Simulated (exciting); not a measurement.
**Energy of LaBi along an even scaling of the cell**

System: LaBi (2 atoms in the cell).
Method: Kohn-Sham DFT of a periodic cell, PBEsol, all-electron LAPW+lo, shipped species files, no spin polarisation (exciting sodium).

The 7 runs differ only in the geometry, by an even scaling of the cell at fixed fractional positions. The structure derives from an entry of the Crystallography Open Database.

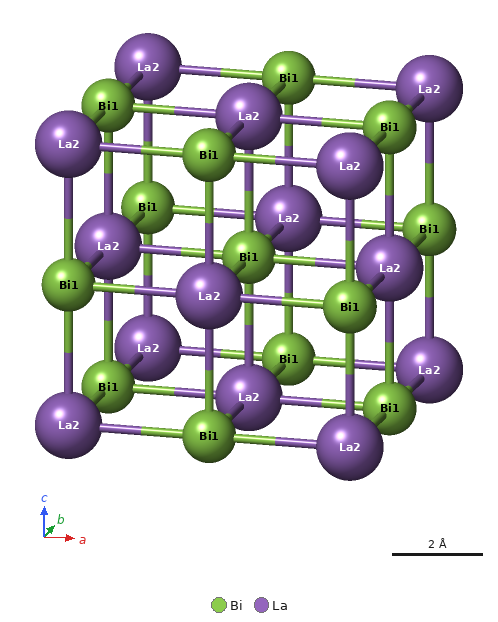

Figure 1. The structure of run 4 (ball-and-stick view of the cell 4 times as large as that of the calculation, set on its symmetry axes, seen slightly off an axis; atoms are numbered from 1 in the order of the input).

## Input of run 4
```
<input>
  <title>LaBi</title>
  <structure speciespath="./" tshift="false">
    <crystal scale="1">
      <basevect>0.000000000000 6.203026004084 6.203026004084</basevect>
      <basevect>6.203026004084 0.000000000000 6.203026004084</basevect>
      <basevect>6.203026004084 6.203026004084 0.000000000000</basevect>
    </crystal>
    <species speciesfile="Bi.xml" rmt="2.3">
      <atom coord="0.500000000000 0.500000000000 0.500000000000"/>
    </species>
    <species speciesfile="La.xml" rmt="2.3">
      <atom coord="0.000000000000 0.000000000000 0.000000000000"/>
    </species>
  </structure>
  <groundstate do="fromscratch" ngridk="7 7 7" rgkmax="9.5" gmaxvr="14" lmaxapw="10" lmaxmat="10" lmaxvr="8" xctype="GGA_PBE_SOL" stype="Fermi Dirac" swidth="0.00183747" nempty="16" ValenceRelativity="iora*" epsengy="1e-05" epspot="1e-05" maxscl="60" tforce="true" outputlevel="normal"/>
  <properties>
    <chargedensityplot>
      <plot3d>
        <box grid="24 24 24">
          <origin coord="0 0 0"/>
          <point coord="1 0 0"/>
          <point coord="0 1 0"/>
          <point coord="0 0 1"/>
        </box>
      </plot3d>
    </chargedensityplot>
    <elfplot>
      <plot3d>
        <box grid="24 24 24">
          <origin coord="0 0 0"/>
          <point coord="1 0 0"/>
          <point coord="0 1 0"/>
          <point coord="0 0 1"/>
        </box>
      </plot3d>
    </elfplot>
    <exccplot>
      <plot3d>
        <box grid="24 24 24">
          <origin coord="0 0 0"/>
          <point coord="1 0 0"/>
          <point coord="0 1 0"/>
          <point coord="0 0 1"/>
        </box>
      </plot3d>
    </exccplot>
  </properties>
</input>
```

Command:
```bash
OMP_NUM_THREADS=1 exciting_smp
```

Run 2 has the same physical settings and fractional positions; its lattice vectors (Å) are:
```
   0.000000    3.238136    3.238136
   3.238136    0.000000    3.238136
   3.238136    3.238136    0.000000
```

## Results, with one run withheld

| run | volume per atom (Å³) | free energy per atom, from the lowest run given (meV) |
| --- | --- | --- |
| 1 | 33.246 | 21.78 |
| 2 | 33.954 | ? |
| 3 | 34.661 | 1.82 |
| 4 | 35.368 | 0.00 |
| 5 | 36.076 | 2.62 |
| 6 | 36.783 | 9.71 |
| 7 | 37.490 | 20.12 |

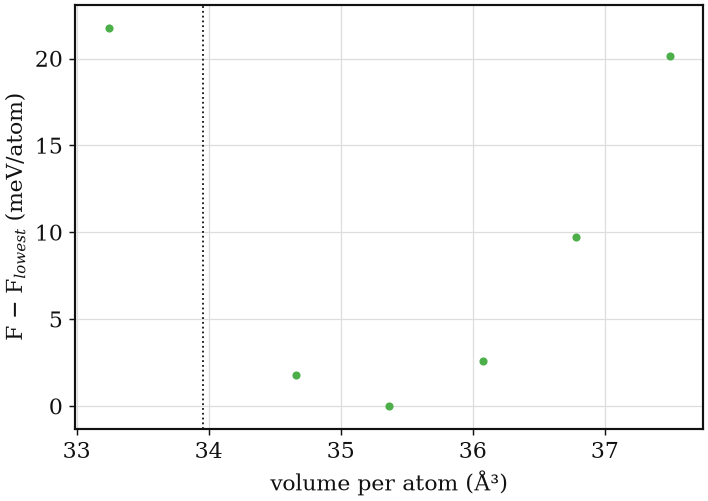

Figure 2. Free energy per atom of the runs given; the dotted line marks run 2.

Fit the runs given and predict run 2.

A cubic polynomial in V^(−2/3) (the Birch–Murnaghan form), fitted to the 6 runs given, misses them by at most 0.11 meV per atom. With x = V^(−2/3) − 0.09248 Å⁻², it reads F = 0.26889 − 1436.5 x + 1.5077e+06 x² + 6.8671e+06 x³ (meV per atom). At run 2 it gives 8.87 meV per atom, and the run itself gives 8.89. The fit has its minimum at 35.285 Å³ per atom, where V d²F/dV² gives 52.9 GPa: the bulk modulus at this level, since symmetry fixes the shape and the positions.

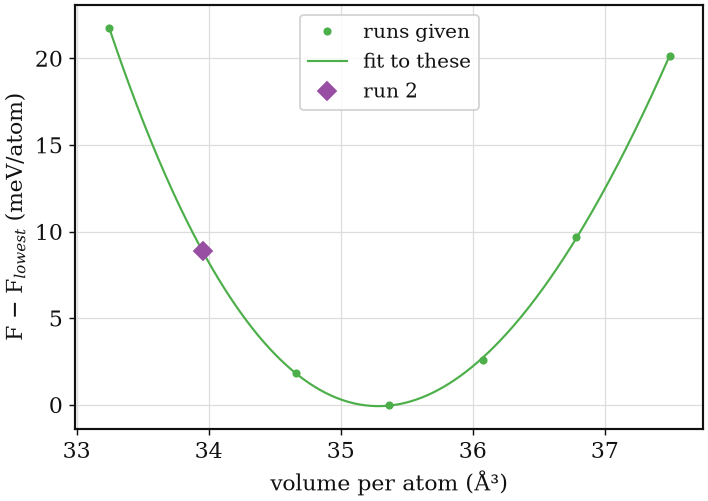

Figure 3. The fit and the withheld run.

## Some lines of the output (run 2)
```
[...]
 Total energy                               :    -30070.30997157
 Fermi energy                               :         0.29753903
 DOS at Fermi energy (states/Ha/cell)       :         9.34260103
 Absolute change in total energy   (target) :  0.442255E-03  ( 0.100000E-04)
 Total energy                               :    -30070.30996514
 Fermi energy                               :         0.29753912
 DOS at Fermi energy (states/Ha/cell)       :         9.34262486
 Absolute change in total energy   (target) :  0.643053E-05  ( 0.100000E-04)
 Total energy                               :    -30070.30995851
 Fermi energy                               :         0.29753910
 DOS at Fermi energy (states/Ha/cell)       :         9.34263858
 Absolute change in total energy   (target) :  0.663590E-05  ( 0.100000E-04)
 Total energy                               :    -30070.30995931
 DOS at Fermi energy (states/Ha/cell)       :         9.34261618
```

Notes: Spin–orbit coupling is left out, which matters for Bi.

Wall time of the runs with 2 atoms in the input: PBEsol equation of state (6 runs), 96 s to 2 min each; PBEsol single point, 2.2 min. They ran on one thread of Intel Xeon Platinum 8488C (Sapphire Rapids). This isn't a like-for-like benchmark. The hosts were shared with other jobs.
